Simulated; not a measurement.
**Ni₃O₄: density, localisation and related maps**

Input

```
crystal:
  lattice:
    - [2.9770058972, -4.0865331607, 0.0]
    - [2.9770058972, 4.0865331607, 0.0]
    - [0.0, 0.0, 2.8524377362]
  atoms:
    - { symbol: Ni, position: [0.5, 0.0, 0.5], spin: 1.85 }
    - { symbol: Ni, position: [0.0, 0.5, 0.5], spin: 1.85 }
    - { symbol: Ni, position: [0.0, 0.0, 0.0] }
    - { symbol: O, position: [0.79372467, 0.79372467, 0.5], spin: 0.11 }
    - { symbol: O, position: [0.20627533, 0.20627533, 0.5], spin: 0.11 }
    - { symbol: O, position: [0.22772481, 0.7722752, 0.0], spin: 0.22 }
    - { symbol: O, position: [0.7722752, 0.2277248, 0.0], spin: 0.22 }
basis:
  ecutwfc: 500
kpoints:
  mp_grid: { grid: [8, 8, 12] }
hamiltonian:
  xc: r2scan
scf:
  occupations: { method: gaussian, width: 0.1 }
output:
  forces: true
  stress: true
  eigenvalues: true
  populations: true
  write_density: true
  write_potential: true
  elf: true
  volumetric_format: npy
magnetization:
  spin_polarized: true
relax:
  adjacent_minimum: "off"
  f_tol: 0.01
  max_steps: 40
```

Launched as:

```sh
dft run input.yaml --threads 2 --pin off --max-ram 5120MiB --backend cpu --events-out ev --progress --plain --runs-dir out
```

Below, planes, directions and counts refer to the conventional cell (a = 5.95 Å, b = 8.17 Å, c = 2.85 Å, α = 90.00°, β = 90.00°, γ = 90.00°).

Space group Cmmm; a cell that goes back to a database of computed crystals (as listed there, or changed since), not necessarily the ambient phase; the SCF solution may not be the lowest one; the program warned that another magnetic order may lie lower; spin-polarised.

All numbers below come from DFT r2SCAN, scalar-relativistic, plane waves, PAW.

The density is the valence pseudo-density of a PAW calculation; it isn't the true density close to the nuclei.

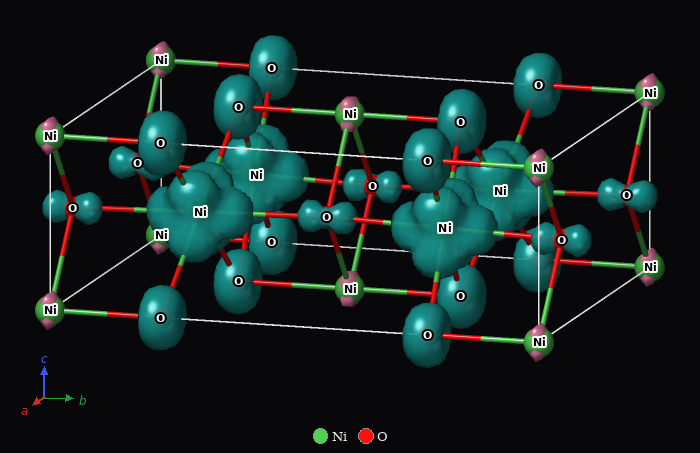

Figure 1. Isosurfaces of the spin density at +0.15 (teal) and −0.15 e/Å³ (pink), seen slightly off an axis. Sticks mark near contacts.

> Describe the spin distribution.

The largest spin moments sit on Ni: +1.7 μB (×4) in one cell of 14 atoms, with smaller moments on other sites: Ni (up to −0.06 μB) and O (up to +0.20 μB): parallel main moments (a ferromagnetic arrangement) in this solution. The cell of the calculation (7 atoms) carries 4.0 μB of net spin moment.

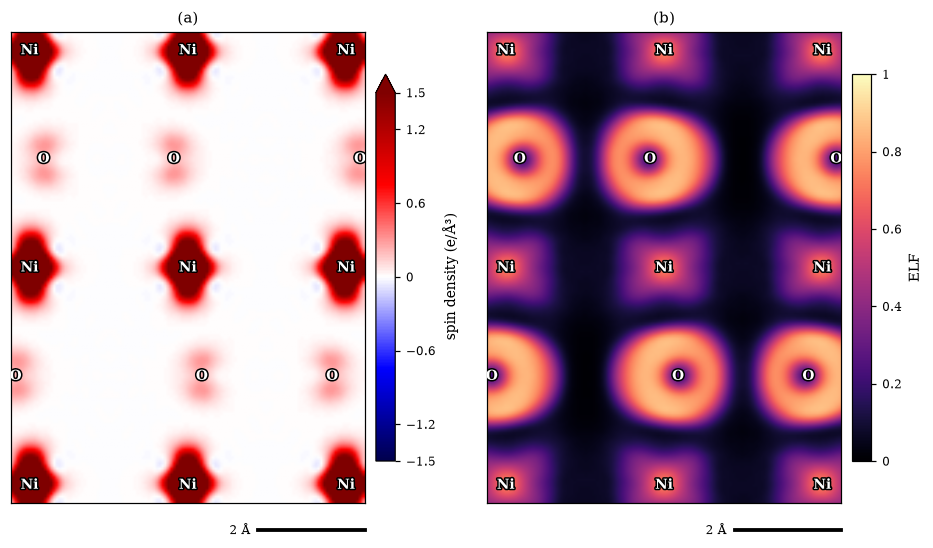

Figure 2. (a) magnetisation density (up minus down); (b) ELF on the (001) plane of the conventional cell.

> Read the bonding off the picture.

- Atoms in the plane: Ni and O.
- Ni–O (2.06 Å): the ELF peaks at about 0.85 in the valence shell of O, 0.6 Å from its nucleus, and is about 0.15 at the midpoint (no localised pair shows between them).
- The features right at Ni lie inside the PAW spheres, where the map follows smoothed inner orbitals and isn't to be read closely.

The r2SCAN relaxation behind this (7 atoms in its input) needed 3.9 min (wall time) on 2 threads of Intel Xeon Platinum 8488C (Sapphire Rapids), with a peak memory of 1.7 GiB. The host was shared with other jobs. The program was a development build.
